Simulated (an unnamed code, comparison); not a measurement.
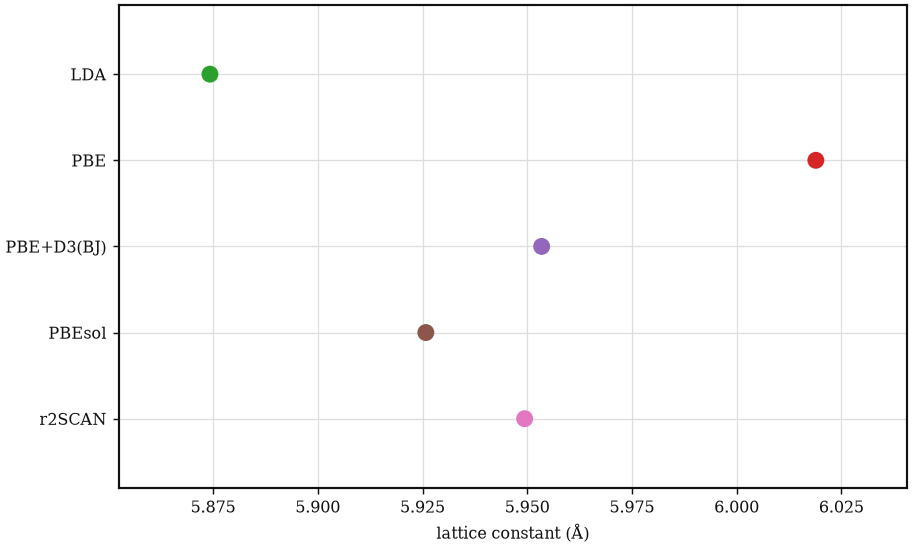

The plot gives the lattice constant a (P4_32_12, standard setting) of Ge (ST12 tetragonal (Ge-III)), space group P4_32_12 (No. 96) by several levels of theory; the measured value is left out.

How it was computed, with the unnamed code: density functional and related methods for the ideal system with static nuclei, beside a published experiment.

The measurement: powder XRD, Rietveld refinement; polycrystalline ingot recovered from 14 GPa.

Settings: LDA: 420 eV, k mesh 6×6×6, own relaxed cell; PBE: 420 eV, k mesh 6×6×6, own relaxed cell; PBE+D3(BJ): 420 eV, k mesh 6×6×6, own relaxed cell; PBEsol: 420 eV, k mesh 6×6×6, own relaxed cell; r2SCAN: 500 eV, k mesh 6×6×6, own relaxed cell.

Question: Where does the measured value lie?

Answer: The measured value is 5.93284 ± 0.00006 Å. Nearest: PBEsol. From nearest to farthest: PBEsol 5.926 (−0.1 %); r2SCAN 5.949 (+0.3 %); PBE+D3(BJ) 5.953 (+0.3 %); LDA 5.874 (−1.0 %); PBE 6.019 (+1.5 %) (values in Å). The measurement lies within the span of the levels: LDA falls short and PBE overshoots, the usual pattern of over- and underbinding.

Keep in mind: about the measurement and the calculation: same cell edge of the same phase, measured cell against static-nuclei cell.

Notes kept with the whole set of runs made for this paper; some concern runs or levels that aren't shown here:
- values of PBEsol for dielectric response are left out as unreliable at these settings
- values of PBE for dielectric response are left out as unreliable at these settings
- The dielectric-dependent PBE0 run 'scf' ended as timeout.
- The r2SCAN run 'dielectric' ended as timeout.
- The r2SCAN0 run 'scf' ended as timeout.
- The G0W0 gaps come from finite sums over empty bands, soft PAW datasets and a coarse mesh; such runs are often more than 5 % from the converged G0W0 value.
- Functionals with unscreened exact exchange ran on a coarse mesh, on which their gaps converge slowly.
- Levels not marked +SOC leave out spin-orbit coupling, which matters for the bands of elements this heavy.
- Finished on this crystal but giving none of the quantities compared: G0W0 on PBE.

Timing: 12 of the runs behind this (unnamed code; inputs of 12 atoms) took 7.4 s to 9.5 min of wall time each (median 2.7 min), on 4 to 8 threads of various Arm Neoverse and Intel Xeon processors. Of these: LDA single point, 7.4 s on 8 threads; PBE band structure, 18 s on 8 threads; PBE+D3(BJ) cell relaxation, 2.7 min on 4 threads; PBEsol cell relaxation, 2.7 min on 4 threads; PBE cell relaxation, 2.8 min on 8 threads; r2SCAN cell relaxation, 4.4 min on 4 threads. The times give a sense of scale, and aren't a controlled comparison. The hosts were shared, and the unnamed code was a development build.
